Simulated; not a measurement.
System: Al6Ru.

```
Al Ru
1.0
     7.46057    0.00000    0.00000
     0.00000    6.52161    0.00000
     0.00000    0.00000    8.92864
Al Ru
24 4
Direct
  0.31950 0.00000 0.00000
  0.81950 0.50000 0.00000
  0.18050 0.50000 0.50000
  0.68050 0.00000 0.50000
  0.18050 0.50000 0.00000
  0.68050 0.00000 0.00000
  0.31950 0.00000 0.50000
  0.81950 0.50000 0.50000
  0.00000 0.14289 0.09846
  0.50000 0.64289 0.09846
  0.00000 0.85711 0.59846
  0.50000 0.35711 0.59846
  0.00000 0.14289 0.40154
  0.50000 0.64289 0.40154
  0.00000 0.85711 0.90154
  0.50000 0.35711 0.90154
  0.31949 0.29855 0.25000
  0.81949 0.79855 0.25000
  0.18051 0.20145 0.75000
  0.68051 0.70145 0.75000
  0.18051 0.79855 0.25000
  0.68051 0.29855 0.25000
  0.31949 0.70145 0.75000
  0.81949 0.20145 0.75000
  0.00000 0.46476 0.25000
  0.50000 0.96476 0.25000
  0.00000 0.53524 0.75000
  0.50000 0.03524 0.75000
```

Space group Cmcm; a cell that goes back to a database of computed crystals (as listed there, or changed since), not necessarily the ambient phase; computed without spin polarisation.

Method: DFT r2SCAN, scalar-relativistic, plane waves, PAW.

Q: What will maps of the valence pseudo-density and electron localisation function show?

A: Al–Ru (2.50 Å): ρ is about 0.44 e/Å³ halfway; the ELF is about 0.45 at the midpoint.
Al–Al (2.56 Å): ρ at the midpoint is about 0.27 e/Å³; the ELF peaks at about 0.70 between the atoms.
Al–Al (2.71 Å): the density is about 0.25 e/Å³ at the midpoint; the ELF peaks at about 0.65 between the atoms.
The ELF has a maximum of about 0.75 in the space between the atoms, 1.7 Å from four Al atoms, on no atom or two-centre bond.

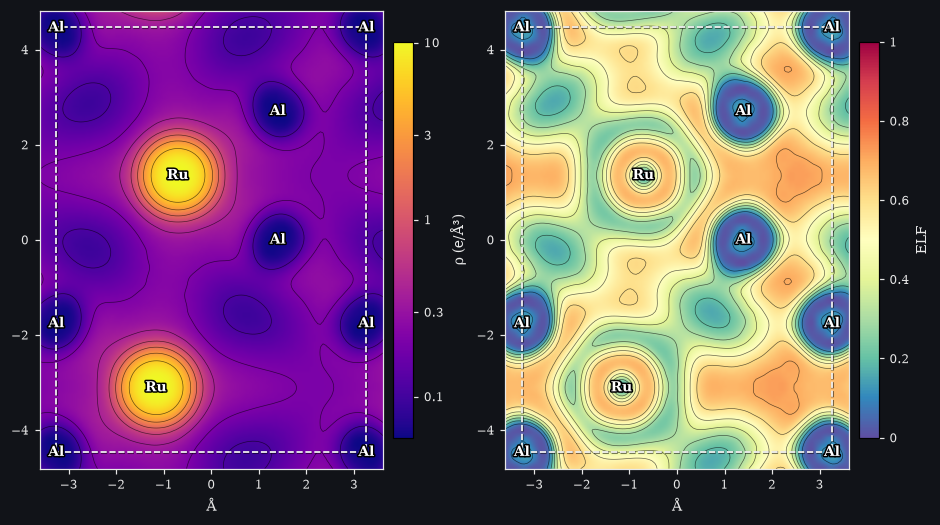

Computed valence pseudo-density and electron localisation function on the (100) plane of the conventional cell, in this order. 

Core electrons are frozen (PAW), and the valence fields are smoothed inside the atomic spheres.

The r2SCAN single point behind this (14 atoms in its input) took 68 s (wall time) on 4 threads of virtual AMD Turin (Zen 5), with a peak memory of 2.4 GiB. Launch command: `dft run input.yaml --threads 4 --pin off --max-ram 10240MiB --backend cpu --events-out ev --progress --plain --runs-dir out`. The host was shared, and the program was a development build.
